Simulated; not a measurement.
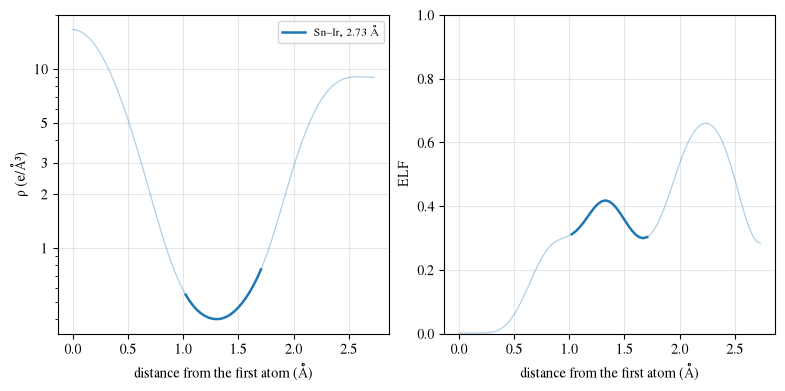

Figure 1: Sn2Ir. Valence pseudo-density and ELF along straight lines between neighbouring atoms. Thin, pale parts lie inside the atomic spheres.

Space group Fm-3m; computed without spin polarisation.

The calculation used an electronic-structure code, DFT LDA, scalar-relativistic, plane waves, PAW.

Core electrons are frozen (PAW), and the valence fields are smoothed inside the atomic spheres.

```xyz
12
Lattice="6.3032 0.0000 0.0000 0.0000 6.3032 0.0000 0.0000 0.0000 6.3032" Properties=species:S:1:pos:R:3 pbc="T T T"
Sn    1.5758    1.5758    1.5758
Sn    4.7274    4.7274    1.5758
Sn    4.7274    1.5758    4.7274
Sn    1.5758    4.7274    4.7274
Sn    4.7274    1.5758    1.5758
Sn    1.5758    4.7274    1.5758
Sn    1.5758    1.5758    4.7274
Sn    4.7274    4.7274    4.7274
Ir    0.0000    0.0000    0.0000
Ir    3.1516    3.1516    0.0000
Ir    3.1516    0.0000    3.1516
Ir    0.0000    3.1516    3.1516
```

Q: What can be read from the curves?

A: Sn–Ir (2.73 Å): ρ is about 0.41 e/Å³ halfway; the ELF is about 0.40 at the midpoint.

Timing: a run of the LDA cell relaxation behind this (3 atoms in its input) took 32 s of wall time on one thread of Arm Neoverse V2, with a peak memory of 0.4 GiB. The host was shared with other jobs. The program was a development build.
